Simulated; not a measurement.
## Run report: Al$_{2}$O$_{3}$, geometry relaxation (part 1 of 3)

Al$_{2}$O$_{3}$ (10 atoms in the cell), computed with DFT r2SCAN, scalar-relativistic, plane waves, PAW.

The structure derives from a Materials Project entry. The run did not end well. It belongs to a series of runs on one base structure; here: all atoms moved at random, sigma 0.25 A a component; relaxed back. Figures and captions count atoms from 1; the log counts them from 0 in places.

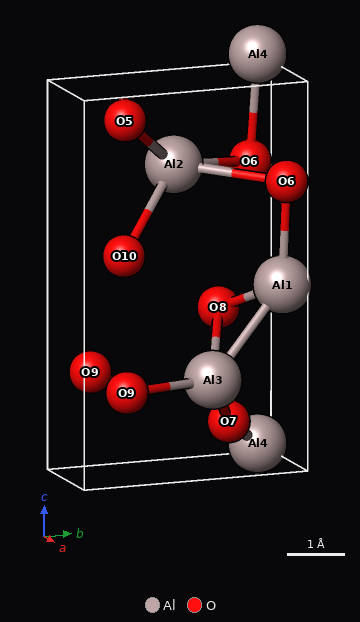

**Figure 1.** The starting structure (ball-and-stick view of the cell of the calculation, set on other vectors, seen slightly off an axis; atoms are numbered from 1 in the order of the input). An atom can appear more than once, as a periodic image.

Outcome

| quantity | value |
| --- | --- |
| outcome | stopped at the time limit |
| space group (tolerance 0.01 Å) | P1 (1) → Pmc2₁ (26) |
| final cell | a = 5.521 Å, b = 4.751 Å, c = 8.581 Å, α = 90.00°, β = 90.00°, γ = 149.38° |
| hardware | 2 threads of Intel Xeon @ 3.00GHz (Skylake/Cascade Lake), 32 GiB of memory available, shared host |
| wall time | 13 min (CPU time 27 min) |
| peak memory | 0.93 GiB |

Diagnosis

The run was cut off by its time limit, so the output is incomplete.

The input
```yaml
crystal:
  lattice:
    - [1.3240785447, -4.4240607656, 0.0]
    - [1.3240785447, 4.4240607656, 0.0]
    - [0.0, 0.0, 6.9769523763]
  atoms:
    - { symbol: Al, position: [0.0901200505, 0.1747317368, 0.4737309863] }
    - { symbol: Al, position: [0.297033381, 0.770274843, 0.7697090618] }
    - { symbol: Al, position: [0.6803349165, 0.0905919217, 0.249564644] }
    - { symbol: Al, position: [-0.1863054605, -0.108275555, 0.0274210977] }
    - { symbol: O, position: [0.5513923702, 0.3167637785, 0.9208270728] }
    - { symbol: O, position: [0.9544394935, 0.0416787958, 0.7457357106] }
    - { symbol: O, position: [0.3095228743, 0.5693575152, 0.1100072957] }
    - { symbol: O, position: [0.5536531333, 0.8185896656, 0.3902915806] }
    - { symbol: O, position: [0.127422929, 0.9445409383, 0.2438953829] }
    - { symbol: O, position: [0.6223863123, 0.3817463601, 0.5688171677] }
basis:
  ecutwfc: 500
kpoints:
  mp_grid: { grid: [8, 8, 4] }
hamiltonian:
  xc: r2scan
scf:
  occupations: { method: gaussian, width: 0.05 }
output:
  forces: true
  stress: true
  eigenvalues: true
relax:
  adjacent_minimum: "off"
  f_tol: 0.01
  max_steps: 80
  cell: { stress_tol: 0.1 }
```

Command:
```bash
dft run input.yaml --threads 2 --pin off --max-ram 5120MiB --backend cpu --events-out ev --progress --plain --runs-dir out
```

The program's output
```
Engine: dft, x86_64-unknown-linux-gnu
Pseudopotentials: kind: paw
Pseudopotential: Al, paw, valence charge 3, recommended cutoff 500 eV (meta_gga), Al.paw
Pseudopotential: O, paw, valence charge 6, recommended cutoff 500 eV (meta_gga), O.paw
Functional definition: r2SCAN
  parameter k0 = 0.174
  parameter k1 = 0.065
  parameter a1 = 4.9479
  exchange = r2scan_x(k0 = k0, k1 = k1, a1 = a1)
  correlation = r2scan_c
Crystal: 10 atoms, lattice volume = 81.739 Å³
Basis set: ecut = 500 eV, 2073 PW (Γ), exchange–correlation on 144×144×216 points (64 copies of the dense FFT grid, shifted against one another)
Bands: 34, of which v1, the nominal top of the filled ones, is band 24 counted from 1 (23 counted from 0)
Symmetry: 1 space group operations
Space group: P1 (ITA 1), of the structure as read, at distance tolerance 4.3e-5 Å
k-points: 132 of 256 (time reversal used)
Non-local potential: Al, projectors of the file, l = 0: 2, l = 1: 2, l = 2: 1
Non-local potential: O, projectors of the file, l = 0: 2, l = 1: 2, l = 2: 1
PAW form: soft (Blöchl's): semilocal exchange-correlation on the pseudo side does not see the compensation charge
PAW frozen core: Al, regenerated for the run's functional (the file was generated under x = pbe(κ = 0.804, μ = 0.2195149727645171), c = pbe(β = 0.06672455060314922))
PAW frozen core: O, regenerated for the run's functional (the file was generated under x = pbe(κ = 0.804, μ = 0.2195149727645171), c = pbe(β = 0.06672455060314922))
PAW one-centre angular grid: Al, 302 points (default); XC on 160 Gauss nodes
PAW one-centre angular grid: O, 302 points (default); XC on 160 Gauss nodes
Initial density: superposition of atomic densities (neutral atoms: chi_scale 0, normalization atom), corrected by the library's trained network
Initial wavefunctions: pseudopotential atomic-orbital guess
Functional: x = r2scan, c = r2scan; τ floored in thin density (d = 2e-4 eV/Å³)
SCF iter   1: F=—  HF=-5566.736827 eV  |F-HF|=—  |Δ(HF+E_count)|=         —  Δρ=1.68e-2  dr2=3.49e-1  dr2_τ=1.03e0  ethr=1.77e-3  ⟨swp⟩=7.0  Hψ=24120  notcnv=0  defer=174
preconditioner: auto → Resta (q_TF=auto, 2.497 Å⁻¹)  ε∞=3.8  [insulator: Δε(μ)=1.310 eV  Ē_g=16.934 eV  σ=0.050 eV  W_gap=1.00  n_scr=18 (ndim 8)  ℏωp=28.5 eV  f_vac=0.000  D(μ)=0.00/eV (n_scr^D=0)  ε∞_Penn≈3.8]
SCF iter   2: F=—  HF=-5567.175010 eV  |F-HF|=—  |Δ(HF+E_count)|=   4.38e-1  Δρ=9.14e-3  dr2=5.85e-2  dr2_τ=7.62e-3  ethr=7.26e-4  ⟨swp⟩=2.2  Hψ=8835  notcnv=0  defer=586
SCF iter   3: F=—  HF=-5567.166404 eV  |F-HF|=—  |Δ(HF+E_count)|=   8.61e-3  Δρ=3.62e-3  dr2=1.25e-2  dr2_τ=1.08e-3  ethr=1.22e-4  ⟨swp⟩=2.6  Hψ=7426  notcnv=0  defer=586
SCF iter   4: F=—  HF=-5567.164119 eV  |F-HF|=—  |Δ(HF+E_count)|=   2.28e-3  Δρ=1.09e-3  dr2=8.89e-4  dr2_τ=1.52e-4  ethr=2.61e-5  ⟨swp⟩=2.9  Hψ=7684  notcnv=0  defer=586
SCF iter   5: F=—  HF=-5567.164034 eV  |F-HF|=—  |Δ(HF+E_count)|=   8.53e-5  Δρ=5.34e-4  dr2=1.76e-4  dr2_τ=2.89e-5  ethr=1.85e-6  ⟨swp⟩=2.0  Hψ=6571  notcnv=0  defer=586
SCF iter   6: F=—  HF=-5567.164021 eV  |F-HF|=—  |Δ(HF+E_count)|=   1.33e-5  Δρ=1.40e-4  dr2=1.36e-5  dr2_τ=2.12e-6  ethr=3.66e-7  ⟨swp⟩=2.3  Hψ=6726  notcnv=0  defer=586
SCF iter   7: F=—  HF=-5567.164060 eV  |F-HF|=—  |Δ(HF+E_count)|=   3.96e-5  Δρ=4.38e-5  dr2=1.40e-6  dr2_τ=1.95e-7  ethr=2.84e-8  ⟨swp⟩=2.0  Hψ=6887  notcnv=0  defer=586
SCF iter   8: F=—  HF=-5567.164060 eV  |F-HF|=—  |Δ(HF+E_count)|=   9.97e-8  Δρ=1.70e-5  dr2=1.82e-7  dr2_τ=2.76e-8  ethr=2.92e-9  ⟨swp⟩=2.0  Hψ=6674  notcnv=0  defer=586
SCF iter   9: F=-5567.164060 eV  HF=-5567.164060 eV  |F-HF|=4.86e-9  |Δ(HF+E_count)|=   3.57e-8  Δρ=4.64e-6  dr2=1.51e-8  dr2_τ=1.74e-9  ethr=2.08e-10  ⟨swp⟩=11.8  Hψ=22008  notcnv=0
SCF 1 converged in 9 iterations: F = -5567.164060 eV  dr2 = 1.51e-8
  greatest PAW one-centre occupation: 0.910 electrons in one spin orbital (limit 2), on the O atom at site 7 (counted from 0), in its partial waves of l = 0
relax step   1: F+E_penalty+E_count = -5567.16406024 eV  Δ(F+E_penalty+E_count) = +0.000e0 eV  max|allowed force component| = 3.083e1 eV/Å  Δτ_max = 0.0000 Å  P = +66.061 GPa  Ω = 81.739 Å³  (9 SCF iters, dr2 threshold 1.00e-7 eV, accepted)
Crystal: 10 atoms, lattice volume = 82.807 Å³
Basis set: ecut = 500 eV, 2085 PW (Γ), exchange–correlation on 144×144×216 points (64 copies of the dense FFT grid, shifted against one another)
Initial density: handed on by an earlier stage of this run
Initial wavefunctions: those handed on with the density
iter 1 solved again at ethr=1.78e-3 eV; its pass at ethr=3.10e-3 eV (dr2=8.53e-1 eV) is discarded
SCF iter   1: F=—  HF=-5579.414691 eV  |F-HF|=—  |Δ(HF+E_count)|=         —  Δρ=4.31e-2  dr2=8.52e-1  dr2_τ=3.42e0  ethr=1.78e-3  ⟨swp⟩=1.7  Hψ=26382  notcnv=0
preconditioner: auto → Resta (q_TF=auto, 2.491 Å⁻¹)  ε∞=3.7  [insulator: Δε(μ)=3.023 eV  Ē_g=17.318 eV  σ=0.050 eV  W_gap=1.00  n_scr=18 (ndim 8)  ℏωp=28.3 eV  f_vac=0.000  D(μ)=0.00/eV (n_scr^D=0)  ε∞_Penn≈3.7]
SCF iter   2: F=—  HF=-5579.358534 eV  |F-HF|=—  |Δ(HF+E_count)|=   5.62e-2  Δρ=1.68e-2  dr2=1.10e-1  dr2_τ=2.07e-2  ethr=1.78e-3  ⟨swp⟩=3.0  Hψ=9422  notcnv=0  defer=6
SCF iter   3: F=—  HF=-5579.347490 eV  |F-HF|=—  |Δ(HF+E_count)|=   1.10e-2  Δρ=5.98e-3  dr2=1.64e-2  dr2_τ=3.39e-3  ethr=2.29e-4  ⟨swp⟩=2.0  Hψ=8528  notcnv=0  defer=565
SCF iter   4: F=—  HF=-5579.347341 eV  |F-HF|=—  |Δ(HF+E_count)|=   1.49e-4  Δρ=1.53e-3  dr2=1.49e-3  dr2_τ=1.92e-4  ethr=3.42e-5  ⟨swp⟩=2.0  Hψ=6932  notcnv=0  defer=565
SCF iter   5: F=—  HF=-5579.347509 eV  |F-HF|=—  |Δ(HF+E_count)|=   1.68e-4  Δρ=5.10e-4  dr2=2.17e-4  dr2_τ=2.36e-5  ethr=3.09e-6  ⟨swp⟩=2.6  Hψ=7547  notcnv=0  defer=565
SCF iter   6: F=—  HF=-5579.347549 eV  |F-HF|=—  |Δ(HF+E_count)|=   3.99e-5  Δρ=1.71e-4  dr2=1.69e-5  dr2_τ=2.75e-6  ethr=4.51e-7  ⟨swp⟩=2.2  Hψ=6342  notcnv=0  defer=569
SCF iter   7: F=—  HF=-5579.347547 eV  |F-HF|=—  |Δ(HF+E_count)|=   1.86e-6  Δρ=5.52e-5  dr2=1.58e-6  dr2_τ=2.15e-7  ethr=3.52e-8  ⟨swp⟩=2.0  Hψ=6678  notcnv=0  defer=569
SCF iter   8: F=-5579.347547 eV  HF=-5579.347547 eV  |F-HF|=4.10e-8  |Δ(HF+E_count)|=   9.36e-8  Δρ=1.11e-5  dr2=9.39e-8  dr2_τ=1.33e-8  ethr=2.08e-9  ⟨swp⟩=10.2  Hψ=23289  notcnv=0
SCF 2 converged in 8 iterations: F = -5579.347547 eV  dr2 = 9.39e-8
  greatest PAW one-centre occupation: 0.893 electrons in one spin orbital (limit 2), on the O atom at site 7 (counted from 0), in its partial waves of l = 0
relax step   2: F+E_penalty+E_count = -5579.34754692 eV  Δ(F+E_penalty+E_count) = -1.218e1 eV  max|allowed force component| = 1.510e1 eV/Å  Δτ_max = 0.1989 Å  P = +26.195 GPa  Ω = 82.807 Å³  energy of the carried Pulay correction = -8.477e-4 eV  (8 SCF iters, dr2 threshold 1.00e-6 eV, accepted)
[... from here on the SCF iterations and repeated set-up lines of each step are left out, up to the last step ...]
SCF 3 converged in 7 iterations: F = -5585.421799 eV  dr2 = 9.80e-7
relax step   3: F+E_penalty+E_count = -5585.42179900 eV  Δ(F+E_penalty+E_count) = -6.074e0 eV  max|allowed force component| = 7.896e0 eV/Å  Δτ_max = 0.2000 Å  P = +18.627 GPa  Ω = 79.873 Å³  energy of the carried Pulay correction = +1.508e-3 eV  (7 SCF iters, dr2 threshold 1.00e-6 eV, accepted)
SCF 4 converged in 8 iterations: F = -5587.941658 eV  dr2 = 6.25e-8
relax step   4: F+E_penalty+E_count = -5587.94165790 eV  Δ(F+E_penalty+E_count) = -2.520e0 eV  max|allowed force component| = 1.274e0 eV/Å  Δτ_max = 0.2000 Å  P = +8.691 GPa  Ω = 82.449 Å³  energy of the carried Pulay correction = -5.644e-4 eV  (8 SCF iters, dr2 threshold 1.00e-6 eV, accepted)
SCF 5 converged in 7 iterations: F = -5588.515795 eV  dr2 = 3.00e-7
relax step   5: F+E_penalty+E_count = -5588.51579473 eV  Δ(F+E_penalty+E_count) = -5.741e-1 eV  max|allowed force component| = 9.765e-1 eV/Å  Δτ_max = 0.1680 Å  P = +2.217 GPa  Ω = 86.633 Å³  energy of the carried Pulay correction = -3.796e-3 eV  (7 SCF iters, dr2 threshold 1.00e-6 eV, accepted)
SCF 6 converged in 7 iterations: F = -5588.939500 eV  dr2 = 3.43e-7
relax step   6: F+E_penalty+E_count = -5588.93950049 eV  Δ(F+E_penalty+E_count) = -4.237e-1 eV  max|allowed force component| = 8.250e-1 eV/Å  Δτ_max = 0.1281 Å  P = -0.749 GPa  Ω = 89.641 Å³  energy of the carried Pulay correction = -6.022e-3 eV  (7 SCF iters, dr2 threshold 1.00e-6 eV, accepted)
SCF 7 converged in 7 iterations: F = -5589.380748 eV  dr2 = 8.85e-7
relax step   7: F+E_penalty+E_count = -5589.38074811 eV  Δ(F+E_penalty+E_count) = -4.412e-1 eV  max|allowed force component| = 4.047e-1 eV/Å  Δτ_max = 0.1941 Å  P = -1.250 GPa  Ω = 91.592 Å³  energy of the carried Pulay correction = -7.425e-3 eV  (7 SCF iters, dr2 threshold 1.00e-6 eV, accepted)
SCF 8 converged in 7 iterations: F = -5589.491245 eV  dr2 = 3.87e-7
relax step   8: F+E_penalty+E_count = -5589.49124456 eV  Δ(F+E_penalty+E_count) = -1.105e-1 eV  max|allowed force component| = 5.374e-2 eV/Å  Δτ_max = 0.1206 Å  P = +0.204 GPa  Ω = 92.042 Å³  energy of the carried Pulay correction = -7.744e-3 eV  (7 SCF iters, dr2 threshold 1.00e-6 eV, accepted)
SCF 9 converged in 7 iterations: F = -5589.514200 eV  dr2 = 1.45e-7
relax step   9: F+E_penalty+E_count = -5589.51420008 eV  Δ(F+E_penalty+E_count) = -2.296e-2 eV  max|allowed force component| = 2.116e-2 eV/Å  Δτ_max = 0.0919 Å  P = +0.031 GPa  Ω = 92.625 Å³  energy of the carried Pulay correction = -8.155e-3 eV  (7 SCF iters, dr2 threshold 1.00e-6 eV, accepted)
SCF 10 converged in 6 iterations: F = -5589.515118 eV  dr2 = 2.19e-8
relax step  10: F+E_penalty+E_count = -5589.51511846 eV  Δ(F+E_penalty+E_count) = -9.184e-4 eV  max|allowed force component| = 2.503e-3 eV/Å  Δτ_max = 0.0194 Å  P = -0.038 GPa  Ω = 92.750 Å³  energy of the carried Pulay correction = -8.243e-3 eV  (6 SCF iters, dr2 threshold 2.13e-7 eV, accepted)
SCF 11 converged in 7 iterations: F = -5589.574560 eV  dr2 = 3.76e-11
relax step  11: F+E_penalty+E_count = -5589.57455958 eV  Δ(F+E_penalty+E_count) = -5.944e-2 eV  max|allowed force component| = 1.193e-2 eV/Å  Δτ_max = 0.0000 Å  P = +0.931 GPa  Ω = 92.750 Å³  stress off target by 2.42e0 GPa  SCF on the basis re-selected at this cell (its energy is not comparable with the rows above)  (7 SCF iters)
SCF 12 converged in 5 iterations: F = -5589.578940 eV  dr2 = 1.43e-7
relax step  12: F+E_penalty+E_count = -5589.57894012 eV  Δ(F+E_penalty+E_count) = -4.381e-3 eV  max|allowed force component| = 9.368e-3 eV/Å  Δτ_max = 0.0053 Å  P = -0.189 GPa  Ω = 93.181 Å³  energy of the carried Pulay correction = -2.232e-4 eV  (5 SCF iters, dr2 threshold 1.00e-6 eV, accepted)
SCF 13 converged in 4 iterations: F = -5589.579032 eV  dr2 = 1.36e-8
relax step  13: F+E_penalty+E_count = -5589.57903204 eV  Δ(F+E_penalty+E_count) = -9.193e-5 eV  max|allowed force component| = 1.788e-3 eV/Å  Δτ_max = 0.0005 Å  P = +0.018 GPa  Ω = 93.105 Å³  energy of the carried Pulay correction = -1.850e-4 eV  (4 SCF iters, dr2 threshold 1.55e-7 eV, accepted)
SCF 14 converged in 6 iterations: F = -5589.579031 eV  dr2 = 1.94e-11
relax step  14: F+E_penalty+E_count = -5589.57903066 eV  Δ(F+E_penalty+E_count) = +1.386e-6 eV  max|allowed force component| = 2.794e-3 eV/Å  Δτ_max = 0.0002 Å  P = -0.002 GPa  Ω = 93.109 Å³  energy of the carried Pulay correction = -1.867e-4 eV  (6 SCF iters, accepted)
SCF 15 converged in 8 iterations: F = -5589.579091 eV  dr2 = 5.25e-11
relax step  15: F+E_penalty+E_count = -5589.57909069 eV  Δ(F+E_penalty+E_count) = -6.003e-5 eV  max|allowed force component| = 1.017e-2 eV/Å  Δτ_max = 0.0229 Å  P = +0.033 GPa  Ω = 93.109 Å³  energy of the carried Pulay correction = -1.867e-4 eV  (8 SCF iters, accepted)
SCF 16 converged in 6 iterations: F = -5589.579159 eV  dr2 = 4.07e-9
relax step  16: F+E_penalty+E_count = -5589.57915878 eV  Δ(F+E_penalty+E_count) = -6.809e-5 eV  max|allowed force component| = 1.911e-2 eV/Å  Δτ_max = 0.0072 Å  P = -0.016 GPa  Ω = 93.247 Å³  energy of the carried Pulay correction = -2.477e-4 eV  (6 SCF iters, dr2 threshold 6.47e-9 eV, accepted)
SCF 17 converged in 7 iterations: F = -5589.579769 eV  dr2 = 1.14e-8
relax step  17: F+E_penalty+E_count = -5589.57976899 eV  Δ(F+E_penalty+E_count) = -6.102e-4 eV  max|allowed force component| = 3.556e-2 eV/Å  Δτ_max = 0.0244 Å  P = -0.082 GPa  Ω = 93.628 Å³  energy of the carried Pulay correction = -4.153e-4 eV  (7 SCF iters, dr2 threshold 2.28e-8 eV, accepted)
SCF 18 converged in 8 iterations: F = -5589.596724 eV  dr2 = 4.67e-9
relax step  18: F+E_penalty+E_count = -5589.59672385 eV  Δ(F+E_penalty+E_count) = -1.695e-2 eV  max|allowed force component| = 7.908e-2 eV/Å  Δτ_max = 0.0848 Å  P = +0.205 GPa  Ω = 94.905 Å³  energy of the carried Pulay correction = -9.954e-4 eV  (8 SCF iters, dr2 threshold 7.90e-8 eV, accepted)
SCF 19 converged in 7 iterations: F = -5589.679433 eV  dr2 = 3.38e-7
relax step  19: F+E_penalty+E_count = -5589.67943311 eV  Δ(F+E_penalty+E_count) = -8.271e-2 eV  max|allowed force component| = 1.033e-1 eV/Å  Δτ_max = 0.1228 Å  P = +0.865 GPa  Ω = 98.118 Å³  energy of the carried Pulay correction = -2.611e-3 eV  (7 SCF iters, dr2 threshold 4.92e-7 eV, accepted)
SCF 20 converged in 7 iterations: F = -5589.270418 eV  dr2 = 7.49e-7
relax step  20: F+E_penalty+E_count = -5589.27041782 eV  Δ(F+E_penalty+E_count) = +4.090e-1 eV  max|allowed force component| = 3.126e0 eV/Å  Δτ_max = 0.1979 Å  P = +5.099 GPa  Ω = 101.449 Å³  energy of the carried Pulay correction = -4.429e-3 eV  (7 SCF iters, dr2 threshold 1.00e-6 eV, rejected (line search))
SCF 21 converged in 10 iterations: F = -5589.749575 eV  dr2 = 3.16e-11
relax step  21: F+E_penalty+E_count = -5589.74957480 eV  Δ(F+E_penalty+E_count) = -7.014e-2 eV  max|allowed force component| = 1.352e-1 eV/Å  Δτ_max = 0.0857 Å  P = +1.010 GPa  Ω = 100.705 Å³  energy of the carried Pulay correction = -4.059e-3 eV  (10 SCF iters, accepted)
SCF 22 converged in 7 iterations: F = -5589.811555 eV  dr2 = 4.81e-7
relax step  22: F+E_penalty+E_count = -5589.81155537 eV  Δ(F+E_penalty+E_count) = -6.198e-2 eV  max|allowed force component| = 1.180e-1 eV/Å  Δτ_max = 0.0851 Å  P = +0.989 GPa  Ω = 103.344 Å³  energy of the carried Pulay correction = -5.660e-3 eV  (7 SCF iters, dr2 threshold 1.00e-6 eV, accepted)
SCF 23 converged in 8 iterations: F = -5589.886714 eV  dr2 = 8.67e-8
relax step  23: F+E_penalty+E_count = -5589.88671436 eV  Δ(F+E_penalty+E_count) = -7.516e-2 eV  max|allowed force component| = 8.191e-2 eV/Å  Δτ_max = 0.1500 Å  P = +0.338 GPa  Ω = 108.077 Å³  energy of the carried Pulay correction = -8.906e-3 eV  (8 SCF iters, dr2 threshold 1.00e-6 eV, accepted)
SCF 24 converged in 8 iterations: F = -5589.920512 eV  dr2 = 7.26e-8
relax step  24: F+E_penalty+E_count = -5589.92051173 eV  Δ(F+E_penalty+E_count) = -3.380e-2 eV  max|allowed force component| = 2.206e-2 eV/Å  Δτ_max = 0.1524 Å  P = +0.331 GPa  Ω = 112.167 Å³  energy of the carried Pulay correction = -1.208e-2 eV  (8 SCF iters, dr2 threshold 9.71e-7 eV, accepted)
SCF 25 converged in 7 iterations: F = -5589.925001 eV  dr2 = 3.67e-7
relax step  25: F+E_penalty+E_count = -5589.92500145 eV  Δ(F+E_penalty+E_count) = -4.490e-3 eV  max|allowed force component| = 2.388e-2 eV/Å  Δτ_max = 0.0748 Å  P = -0.273 GPa  Ω = 114.290 Å³  energy of the carried Pulay correction = -1.387e-2 eV  (7 SCF iters, dr2 threshold 4.03e-7 eV, accepted)
SCF 26 converged in 8 iterations: F = -5589.913449 eV  dr2 = 5.87e-8
relax step  26: F+E_penalty+E_count = -5589.91344871 eV  Δ(F+E_penalty+E_count) = +1.155e-2 eV  max|allowed force component| = 2.109e-1 eV/Å  Δτ_max = 0.0931 Å  P = +1.622 GPa  Ω = 115.138 Å³  energy of the carried Pulay correction = -1.462e-2 eV  (8 SCF iters, dr2 threshold 2.76e-7 eV, rejected (line search))
Crystal: 10 atoms, lattice volume = 114.648 Å³
Basis set: ecut = 500 eV, 2885 PW (Γ), exchange–correlation on 160×144×216 points (64 copies of the dense FFT grid, shifted against one another)
iter 1 solved again at ethr=1.39e-4 eV; its pass at ethr=3.10e-3 eV (dr2=6.68e-2 eV) is discarded
```
